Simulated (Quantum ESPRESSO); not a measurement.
**A series of single points on ZrO$_{2}$**

System: ZrO$_{2}$ (Fm-3m, 3 atoms in the cell).
Method: Kohn-Sham DFT of a periodic cell, LDA, PseudoDojo 0.4.1 SR LDA standard, no spin polarisation (Quantum ESPRESSO 7.5).

The 7 runs differ only in the geometry, by an even scaling of the cell at fixed fractional positions. The structure derives from a Materials Project entry.

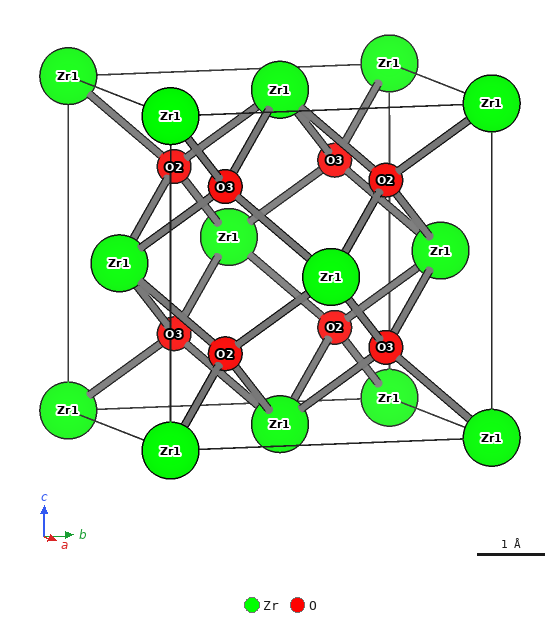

Figure 1. The structure of run 4 (ball-and-stick view of the cell 4 times as large as that of the calculation, set on its symmetry axes, seen slightly off an axis; atoms are numbered from 1 in the order of the input).

### Input of run 4
```
&CONTROL
  calculation = 'scf'
  prefix = 'pwscf'
  outdir = './tmp'
  pseudo_dir = './pseudo'
  tprnfor = .true.
  tstress = .true.
  disk_io = 'nowf'
/
&SYSTEM
  ibrav = 0
  nat = 3
  ntyp = 2
  ecutwfc = 84
  nbnd = 19
  occupations = 'smearing'
  smearing = 'fd'
  degauss = 0.00367493
/
&ELECTRONS
  conv_thr = 6d-10
  electron_maxstep = 120
  mixing_beta = 0.5
/
ATOMIC_SPECIES
Zr    91.2240 Zr.upf
O     15.9990 O.upf
CELL_PARAMETERS angstrom
   0.0000000000    2.5450727058    2.5450727058
   2.5450727058    0.0000000000    2.5450727058
   2.5450727058    2.5450727058    0.0000000000
ATOMIC_POSITIONS crystal
Zr     0.0000000000    0.0000000000    0.0000000000
O      0.7500000000    0.7500000000    0.7500000000
O      0.2500000000    0.2500000000    0.2500000000
K_POINTS automatic
9 9 9 0 0 0
```

Command:
```bash
OMP_NUM_THREADS=1 pw.x -in pw.in > pw.out
```

Run 3 differs from it as follows:
```diff
-   0.0000000000    2.5450727058    2.5450727058
-   2.5450727058    0.0000000000    2.5450727058
-   2.5450727058    2.5450727058    0.0000000000
+   0.0000000000    2.5279911663    2.5279911663
+   2.5279911663    0.0000000000    2.5279911663
+   2.5279911663    2.5279911663    0.0000000000
```

### Results, with one run withheld

| run | volume per atom (Å³) | free energy per atom, from the lowest run given (meV) | pressure (GPa) | gap on the mesh (eV) |
| --- | --- | --- | --- | --- |
| 1 | 10.331 | 4.71 | 6.45 | 3.47 |
| 2 | 10.551 | 0.00 | 0.44 | 3.42 |
| 3 | 10.770 | ? | ? | ? |
| 4 | 10.990 | 13.22 | −9.80 | 3.30 |
| 5 | 11.210 | 29.63 | −14.15 | 3.25 |
| 6 | 11.430 | 51.70 | −18.05 | 3.20 |
| 7 | 11.650 | 78.83 | −21.54 | 3.14 |

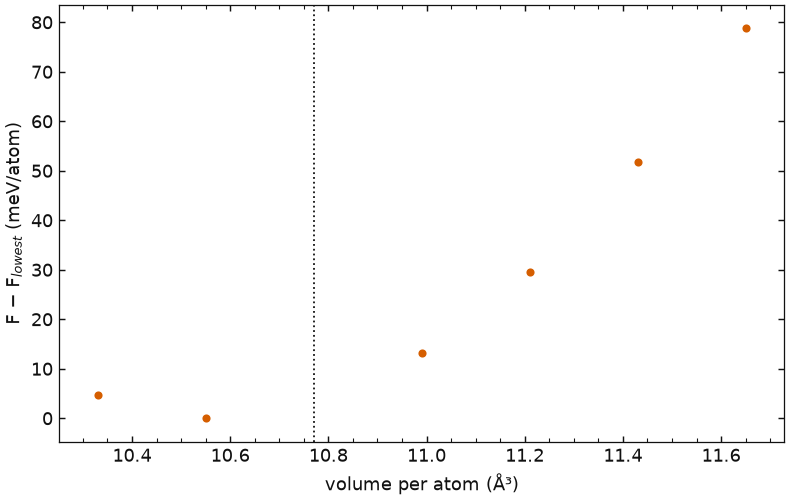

Figure 2. Free energy per atom of the runs given; the dotted line marks run 3.

What should run 3 give?

A cubic polynomial in V^(−2/3) (the Birch–Murnaghan form), fitted to the 6 runs given, misses them by under 0.01 meV per atom. With x = V^(−2/3) − 0.20205 Å⁻², it reads F = 14.498 − 5190.2 x + 4.6204e+05 x² + 3.0034e+05 x³ (meV per atom). At run 3 it gives 3.10 meV per atom, and the run itself gives 3.10. The slope of the fit gives a pressure −dF/dV of −4.90 GPa there, and the run prints −4.96 GPa. The two needn't agree exactly: the fit is approximate, and the printed stress is taken on a finite basis. The fit has its minimum at 10.569 Å³ per atom, where V d²F/dV² gives 271 GPa: the bulk modulus at this level, since symmetry fixes the shape and the positions. The gap on the mesh goes, without turning, from 3.47 eV in run 1 to 3.14 eV in run 7; run 3 has 3.36 eV. These are gaps of this functional on this mesh, which can miss the band edges; they aren't the measured gap.

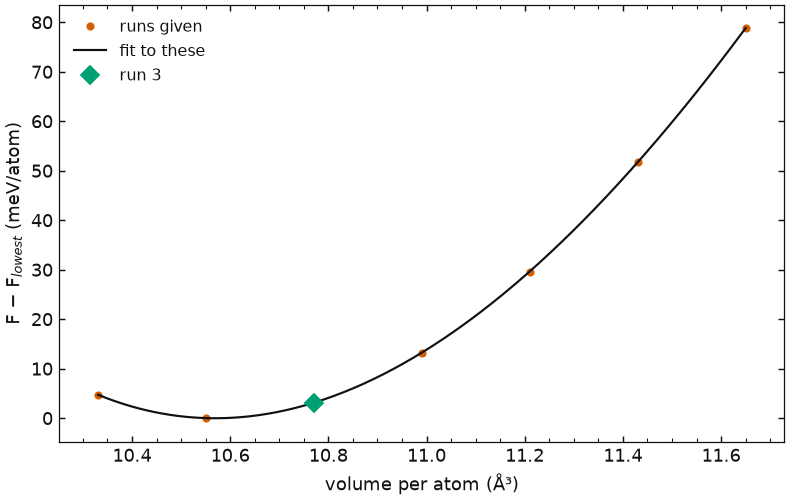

Figure 3. The fit and the withheld run.

### Some lines of the output (run 3)
```
[...]
     number of k points=    35  Fermi-Dirac smearing, width (Ry)=  0.0037
     total energy              =    -167.49128206 Ry
     total energy              =    -167.77194051 Ry
     total energy              =    -167.85693895 Ry
     total energy              =    -167.85968928 Ry
     total energy              =    -167.85974618 Ry
     total energy              =    -167.85978636 Ry
     total energy              =    -167.85978380 Ry
     total energy              =    -167.85978492 Ry
     the Fermi energy is    14.1346 ev
!    total energy              =    -167.85978492 Ry
     The total energy is F=E-TS. E is the sum of the following terms:
     Computing stress (Cartesian axis) and pressure
          total   stress  (Ry/bohr**3)                   (kbar)     P=      -49.58
```

Cost: 7 timed runs behind this (LDA single point; inputs of 3 atoms) took 13 to 21 s of wall time each (median 15 s), on one thread of Intel Xeon 6975P-C (Granite Rapids). The hosts were shared with other jobs.
